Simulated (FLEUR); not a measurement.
# Energy of SnS along an even scaling of the cell

System: SnS (Fm-3m, 2 atoms in the cell).
Method: Kohn-Sham DFT of a periodic cell, PBE, all-electron, no spin polarisation (FLEUR MaX-R8.1 (later development tree)).

The 7 runs differ only in the geometry, by an even scaling of the cell at fixed fractional positions. The structure derives from an entry of the Crystallography Open Database.

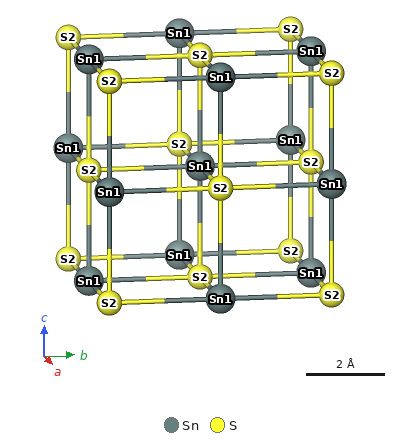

Figure 1. The structure of run 4 (ball-and-stick view of the cell 4 times as large as that of the calculation, set on its symmetry axes, seen slightly off an axis; atoms are numbered from 1 in the order of the input).

### Input of run 4
```
<?xml version="1.0" encoding="UTF-8" standalone="no"?>
<fleurInput fleurInputVersion="0.39">
   <comment>
      SnS                                                                                                 
   </comment>
   <calculationSetup>
      <cutoffs Kmax="4.38" Gmax="13.6" GmaxXC="13.6" numbands="0"/>
      <scfLoop itmax="60" minDistance="0.00001" maxIterBroyd="15" imix="Anderson" alpha="0.05" precondParam="0.0" spinf="2.0" sdNocoIR="T"/>
      <coreElectrons ctail="T" frcor="F" kcrel="0" coretail_lmax="0"/>
      <xcFunctional name="pbe" relativisticCorrections="F"/>
      <magnetism jspins="1"/>
      <soc l_soc="F" theta="0.0" phi="0.0" spav="F"/>
      <expertModes spex="0" secvar="F"/>
      <geometryOptimization l_f="T" forcealpha="1.0" forcemix="BFGS" epsdisp="0.0005" epsforce="0.0002"/>
      <ldaU l_linMix="F" mixParam="0.05" spinf="1.0"/>
   </calculationSetup>
   <cell>
      <bzIntegration valenceElectrons="28.0" mode="hist" fermiSmearingEnergy="0.00183747">
         <kPointListSelection listName="default-1"/>
         <!-- k-points included here -->
         <xi:include xmlns:xi="http://www.w3.org/2001/XInclude" href="kpts.xml"> </xi:include>
      </bzIntegration>
      <!-- symmetry operations included here -->
      <xi:include xmlns:xi="http://www.w3.org/2001/XInclude" href="sym.xml"> </xi:include>
      <bulkLattice scale="1.0">
         <bravaisMatrix>
            <row-1>    0.0000000000000000     5.4802057613399997     5.4802057613399997</row-1>
            <row-2>    5.4802057613399997     0.0000000000000000     5.4802057613399997</row-2>
            <row-3>    5.4802057613399997     5.4802057613399997     0.0000000000000000</row-3>
         </bravaisMatrix>
      </bulkLattice>
   </cell>
   <atomSpecies>
      <species name="Tin (Sn)" element="Sn" atomicNumber="50">
         <mtSphere radius="2.66" gridPoints="879" logIncrement="0.015"/>
         <atomicCutoffs lmax="11" lnonsphr="8"/>
         <electronConfig flipSpins="F">
            <coreConfig>(1s1/2) (2s1/2) (2p1/2) (2p3/2) (3s1/2) (3p1/2) (3p3/2) (3d3/2) (3d5/2)</coreConfig>
            <valenceConfig>(4s1/2) (4p1/2) (4p3/2) (5s1/2) (4d3/2) (4d5/2) (5p1/2) (5p3/2)</valenceConfig>
            <stateOccupation state="(5p1/2)" spinUp="0.333333" spinDown="0.333333"/>
            <stateOccupation state="(5p3/2)" spinUp="0.666667" spinDown="0.666667"/>
         </electronConfig>
         <energyParameters s="5" p="5" d="4" f="4"/>
         <lo type="SCLO" l="0" n="4" eDeriv="0"/>
         <lo type="SCLO" l="1" n="4" eDeriv="0"/>
         <lo type="SCLO" l="1" n="4" eDeriv="1"/>
         <lo type="SCLO" l="2" n="4" eDeriv="2"/>
         <lo type="SCLO" l="3" n="4" eDeriv="2"/>
      </species>
      <species name="Sulfur (S)" element="S" atomicNumber="16">
         <mtSphere radius="2.24" gridPoints="763" logIncrement="0.015"/>
         <atomicCutoffs lmax="9" lnonsphr="7"/>
         <electronConfig flipSpins="F">
            <coreConfig>(1s1/2) (2s1/2) (2p1/2) (2p3/2)</coreConfig>
            <valenceConfig>(3s1/2) (3p1/2) (3p3/2)</valenceConfig>
            <stateOccupation state="(3p1/2)" spinUp="0.666667" spinDown="0.666667"/>
            <stateOccupation state="(3p3/2)" spinUp="1.333333" spinDown="1.333333"/>
         </electronConfig>
         <energyParameters s="3" p="3" d="3" f="4"/>
         <lo type="SCLO" l="0" n="3" eDeriv="2"/>
         <lo type="SCLO" l="1" n="3" eDeriv="2"/>
         <lo type="SCLO" l="2" n="3" eDeriv="2"/>
         <lo type="SCLO" l="3" n="4" eDeriv="2"/>
      </species>
   </atomSpecies>
   <atomGroups>
      <atomGroup species="Tin (Sn)">
         <relPos label="                   1">1.000/2.000 1.000/2.000 1.000/2.000</relPos>
         <force calculate="T" relaxXYZ="TTT"/>
      </atomGroup>
      <atomGroup species="Sulfur (S)">
         <relPos label="                   2">.0000000000 .0000000000 .0000000000</relPos>
         <force calculate="T" relaxXYZ="TTT"/>
      </atomGroup>
   </atomGroups>
   <output dos="F" band="F" slice="F">
      <checks vchk="F" cdinf="F"/>
      <bandDOS minEnergy="-.5*Htr" maxEnergy="0.5*Htr" sigma="0.015" storeEVData="T"/>
      <vacuumDOS vacdos="F" integ="F" star="F" nstars="0" locx1="0.0" locy1="0.0" locx2="0.0" locy2="0.0" nstm="0" tworkf="0.0"/>
      <unfoldingBand unfoldBand="F" supercellX="1" supercellY="1" supercellZ="1"/>
      <plotting iplot="0" polar="F">
         <plot TwoD="T" vec1="  1.0  0.0  0.0" vec2="  0.0  1.0  0.0" vec3="  0.0  0.0  1.0" zero="  0.0  0.0  0.0" file="plot"/>
      </plotting>
      <chargeDensitySlicing numkpt="0" minEigenval="0.0" maxEigenval="0.0" nnne="0" pallst="F"/>
      <specialOutput eonly="F"/>
      <moessbauerParams electricFieldGradient="T" isomerShift="T" coreHyperfine="T" valenceHyperfine="T"/>
      <magneticCircularDichroism mcd="F" energyLo="-10.0" energyUp="0.0"/>
   </output>
  <!-- We include the file relax.xml here to enable relaxations (see documentation) -->
  <xi:include xmlns:xi="http://www.w3.org/2001/XInclude" href="relax.xml"> <xi:fallback/> </xi:include>
</fleurInput>
```

Command:
```bash
inpgen -f crystal.txt -profile fastHighL; fleur_MPI
```

Run 2 has the same physical settings and fractional positions; its lattice vectors (Å) are:
```
   0.000000    2.860806    2.860806
   2.860806    0.000000    2.860806
   2.860806    2.860806    0.000000
```

### Results, with one run withheld

| run | volume per atom (Å³) | free energy per atom, from the lowest run given (meV) | gap on the mesh (eV) |
| --- | --- | --- | --- |
| 1 | 22.926 | 32.52 | 0.71 |
| 2 | 23.413 | ? | ? |
| 3 | 23.901 | 8.25 | 0.66 |
| 4 | 24.389 | 2.31 | 0.64 |
| 5 | 24.877 | 0.00 | 0.54 |
| 6 | 25.365 | 0.97 | 0.45 |
| 7 | 25.852 | 4.90 | 0.36 |

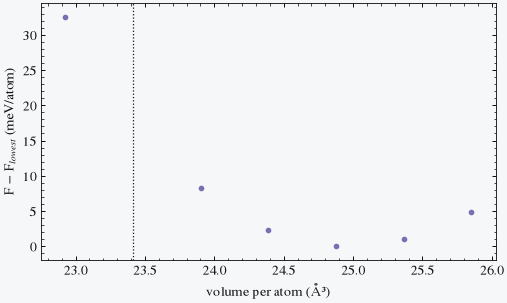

Figure 2. Free energy per atom of the runs given; the dotted line marks run 2.

Fit the runs given and predict run 2.

A cubic polynomial in V^(−2/3) (the Birch–Murnaghan form), fitted to the 6 runs given, misses them by under 0.01 meV per atom. With x = V^(−2/3) − 0.11848 Å⁻², it reads F = 1.3462 + 1972.3 x + 6.9243e+05 x² + 1.6258e+05 x³ (meV per atom). At run 2 it gives 18.19 meV per atom, and the run itself gives 18.18. The fit has its minimum at 24.970 Å³ per atom, where V d²F/dV² gives 54.1 GPa: the bulk modulus at this level, since symmetry fixes the shape and the positions. The gap on the mesh goes, without turning, from 0.71 eV in run 1 to 0.36 eV in run 7; run 2 has 0.68 eV. These are gaps of this functional on this mesh, which can miss the band edges; they aren't the measured gap.

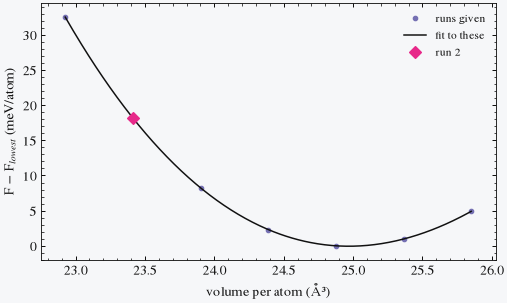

Figure 3. The fit and the withheld run.

### Output (run 2)
```
Welcome to FLEUR        (www.flapw.de)
      MaX-Release 8.1          (www.max-centre.eu)

 ========== k-point set info ==========
 Selected k-point list: default-1
 k-point list type: mesh
 8 x 8 x 8
 Number of k points: 29

 ------------Calculation Setup---------------------------
 Number of MPI-tasks      :            1
 Number of PE/node        :            1
 Number of OMP-threads    :            1
 Most efficient MPI parallelization for:
           1          29
 Additional eigenvalue parallelization possible
 Number of basis functions:          534
 Approximate size of matrices (H+S) per k-point:         0.004 GB
 --------------------------------------------------------

 Iteration:     1   Distance:       6.61289993 me/bohr^3

 Iteration:     2   Distance:       5.84705894 me/bohr^3

 Iteration:     3   Distance:       2.51207919 me/bohr^3

 Iteration:     4   Distance:       1.36434813 me/bohr^3

 Iteration:     5   Distance:       0.52144899 me/bohr^3

 Iteration:     6   Distance:       0.18557343 me/bohr^3

 Iteration:     7   Distance:       0.15385989 me/bohr^3

 Iteration:     8   Distance:       0.02014795 me/bohr^3

 Iteration:     9   Distance:       0.00551278 me/bohr^3

 Iteration:    10   Distance:       0.00223943 me/bohr^3

 Iteration:    11   Distance:       0.00028744 me/bohr^3

 Iteration:    12   Distance:       0.00021926 me/bohr^3

 Iteration:    13   Distance:       0.00002578 me/bohr^3

 Iteration:    14   Distance:       0.00000259 me/bohr^3

 ********************************************************************
 Run finished successfully
 Stop message:
   all done
 ********************************************************************
```

Wall-clock times with 2 atoms in the input: PBE equation of state (6 runs), 41 to 50 s each; PBE single point, 69 s. They ran on one thread of Arm Neoverse V1. This isn't a like-for-like benchmark. The hosts were shared, so the times are rough.
